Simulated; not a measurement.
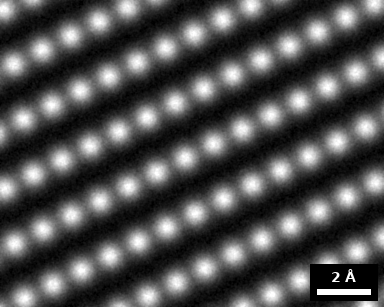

iDPC-like image of Hg (I4_1/amd, No. 141) along [112]. Simulated as the projected potential of neutral atoms (B = 0.5 Å²) blurred by a 0.51 Å probe, the thin-sample limit of integrated differential phase contrast. The display is stretched by a gamma of 0.8; percentages refer to the linear signal. Shot noise was added. Structure used: the geometry relaxed with DFT PBEsol, scalar-relativistic, plane waves, PAW.

### Interpret the image.

The columns repeat on a centred rectangular net of 1.21 × 4.07 Å (plane group c2mm). All columns are alike (Hg). The shortest distance between visible columns is 1.21 Å in projection. Along the beam the structure repeats every 10.12 Å (by the cell; the image doesn't show it).

The PBEsol cell relaxation behind this (2 atoms in its input) took 34 s of wall time on one thread (processor not recorded). The program was a development build.
